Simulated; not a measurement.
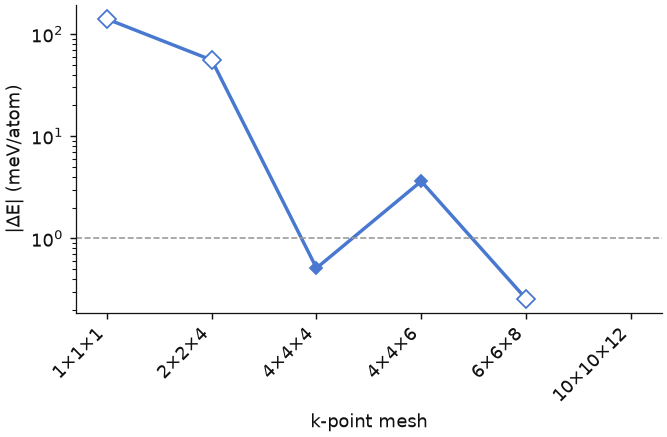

One cell, run at 6 values of the k-point mesh.
- system: Al$_{3}$Ru$_{2}$ (P1, 5 atoms in the cell)
- method: DFT PBE, scalar-relativistic, plane waves, PAW; cutoff 420 eV, Gaussian smearing of 0.1 eV
ΔE is the free energy less its value at the densest setting, 10×10×12.
Dashed lines or grey bands mark the tolerance: 1 meV/atom.
On logarithmic panels, open markers lie below the reference value and filled ones above.
The atoms sit off their equilibrium sites.

Question: What is enough for the free energy to 1 meV/atom?

Answer: The free energy is within 1 meV/atom of the densest setting's value from 6×6×8 on. The agreement at 4×4×4 is by chance. It is off by 140 meV/atom at 1×1×1, 0.51 meV/atom at 4×4×4 and 3.6 meV/atom at 4×4×6. The system is metallic at this level, and the Fermi surface makes the k-point sum converge slowly and unevenly.

Run times: 6 timed runs behind this (PBE single point; inputs of 5 atoms) took 0.9 to 75 s of wall time each (median 5.6 s), on one thread of Intel Xeon at 2.7 GHz. The hosts were shared with other jobs. The program was a development build.
